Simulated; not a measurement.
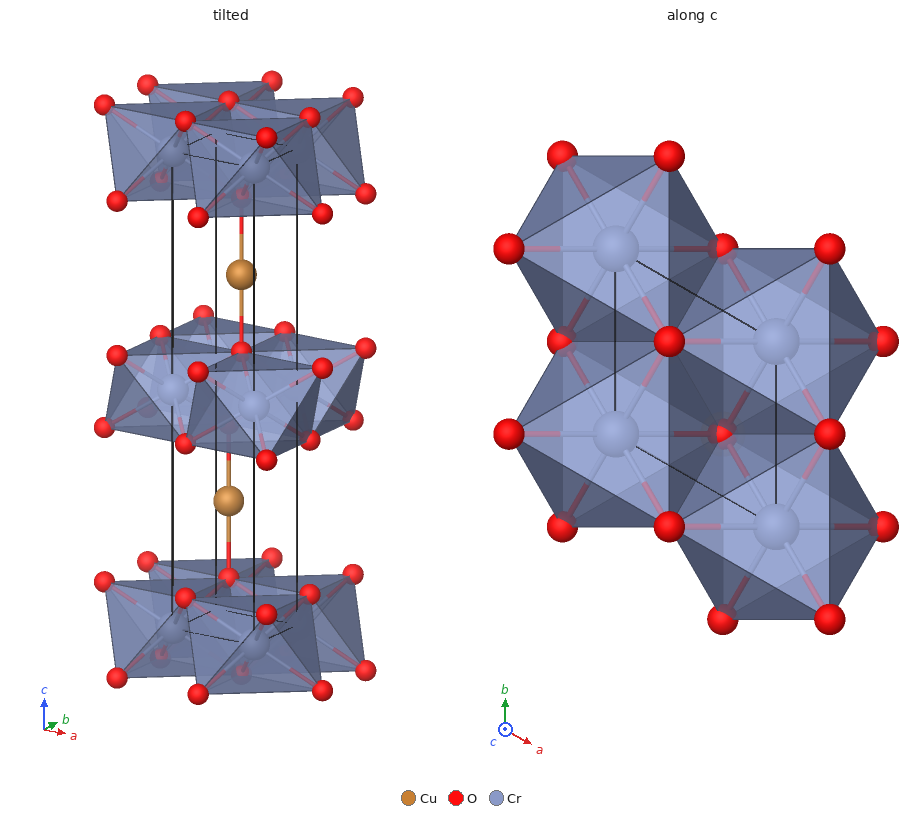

Figure: polyhedral view slightly off an axis and along the c axis. The conventional unit cell is outlined; an atom on or near a face, edge or corner is repeated at each equivalent position. A few atoms beyond the faces are included. Cell: a = 2.98 Å, b = 2.98 Å, c = 11.44 Å, α = 90.00°, β = 90.00°, γ = 120.00°.

About the cell: it is a structure as deposited in the Crystallography Open Database, scaled to 101.0 % of the listed volume, and it is unrelaxed. It went into a calculation with the program.

### What can be read from this drawing?

The structure is one of CrCuO₂. It is primitive hexagonal, space group P6_3/mmc (No. 194). It belongs to the family called delafossite (2H) type. In the cell are 2 Cr, 2 Cu, 4 O, which makes 2 formula units. The polyhedra are CrO6 octahedra; they share edges. Cu is coordinated by two O in a linear arrangement at about 1.9 Å. The O atoms are each bonded to three Cr and one Cu in a distorted tetrahedral arrangement (about 2.0 Å to Cr, 1.9 Å to Cu). Cr bonds to six O in a distorted octahedral arrangement at about 2.0 Å. Some metal-metal contacts may not be counted.

Results below were computed with an electronic-structure code, DFT, PAW plane waves, PBE+U; the settings were an energy cutoff of 420 eV, the zone sampled with 7×7×2 points, cold smearing of 0.24 eV, U_eff = 2.25 eV on Cr d, U_eff = 5.77 eV on Cu d, collinear spins.

### Which atoms carry magnetic moments in this run, and how do they order?

The state reached is antiferromagnetic. Sizes: Cr 2.5 μB; net moment 0.0 μB in the run's cell of 8 atoms.

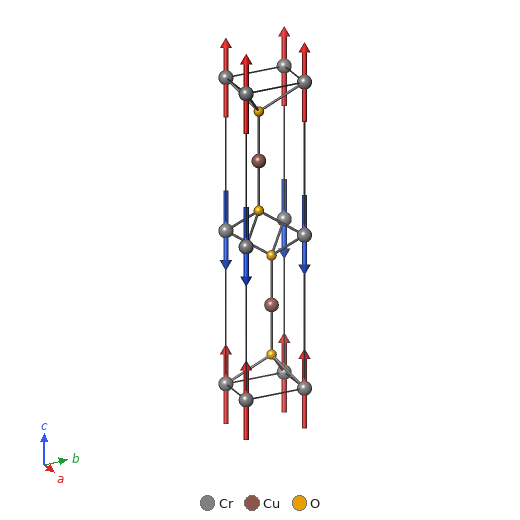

Site moments above 0.25 μB as arrows, small induced ones on non-metal atoms left out (red along the largest or up, blue against, purple across). The run's cell of 8 atoms is drawn.

### Does it come out as a metal, or with a gap?

A semiconductor at this level, with a gap of 2.29 eV on the k-mesh.

### What are the atomic charges by Bader's partition?

Cr +1.79 e; Cu +0.54 e; O -1.16 e.

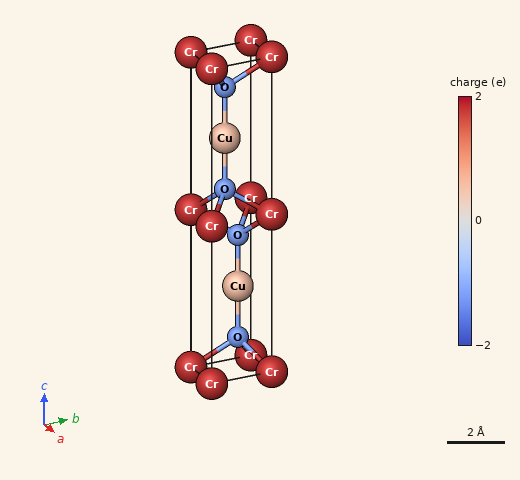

The atoms coloured by those charges. The run's cell of 8 atoms is drawn.

### Is this an equilibrium geometry for the method given?

No. The largest force is 0.39 eV/Å, on O. The pressure is 5.6 GPa, so the cell would expand. The stress isn't hydrostatic: its largest component is 7.9 GPa in size.

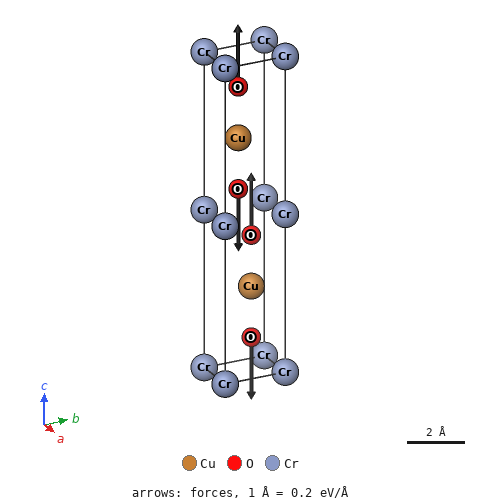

The forces as arrows. The run's cell of 8 atoms is drawn.

Time and hardware: the run behind this (8 atoms in its input) took 2.7 min of wall time on one thread (processor not recorded). The program was a development build.
